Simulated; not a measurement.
Ni

Input file:

```
crystal:
  lattice:
    - [0.0, 2.0199134631, 1.4951897967]
    - [1.7620371993, 0.0, 1.4951897967]
    - [1.7620371993, 2.0199134631, 0.0]
  atoms:
    - { symbol: Ni, position: [0.0, 0.0, 0.0], spin: 0.75 }
basis:
  ecutwfc: 520.0
kpoints:
  mp_grid: { grid: [22, 22, 22] }
hamiltonian:
  xc: pbe
scf:
  occupations: { method: gaussian, width: 0.15 }
output:
  forces: true
  stress: true
  eigenvalues: true
  populations: true
  write_density: true
  write_potential: true
  elf: true
  volumetric_format: npy
magnetization:
  spin_polarized: true
```

Launched as:

```sh
dft run input.yaml --threads 1 --pin off --max-ram 2048MiB --backend cpu --events-out ev --progress --plain --runs-dir out
```

Below, planes, directions and counts refer to the conventional cell (a = 2.99 Å, b = 3.52 Å, c = 4.04 Å, α = 90.00°, β = 90.00°, γ = 90.00°).

Space group Fmmm; changed on purpose from its base cell (strain +e along x and -e along y -0.0733, strain +e along z and -e/2 along x and y -0.1500); computed pressure about 9 GPa in this cell; spin-polarised.

All numbers below come from DFT PBE, scalar-relativistic, plane waves, PAW.

### What will maps of the valence pseudo-density, electron localisation function and spin density show?

Ni–Ni (2.31 Å): ρ is about 0.4 e/Å³ halfway; the ELF is about 0.20 at the midpoint; no shared electron pair shows on this line.
The largest spin moments sit on Ni: +0.6 μB (×4) in one cell of 4 atoms: parallel main moments, as they must be, since the calculation's own cell holds one magnetic site. The cell of the calculation (1 atoms) carries 0.5 μB of net spin moment.

### Metal or insulator at this level of theory?

It is metallic or semimetallic at this level of theory: no gap opens.

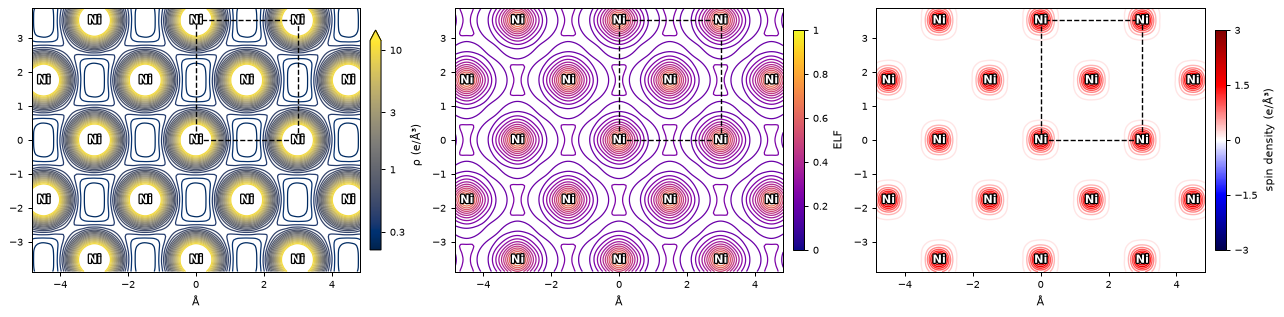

Computed valence pseudo-density, electron localisation function and spin density on the (001) plane of the conventional cell, in this order. 

The PBE single point behind this needed 36 s (wall time) on one thread of Intel Xeon 6975P-C (Granite Rapids), with a peak memory of 0.82 GiB. The host was shared with other jobs. The program was a development build.
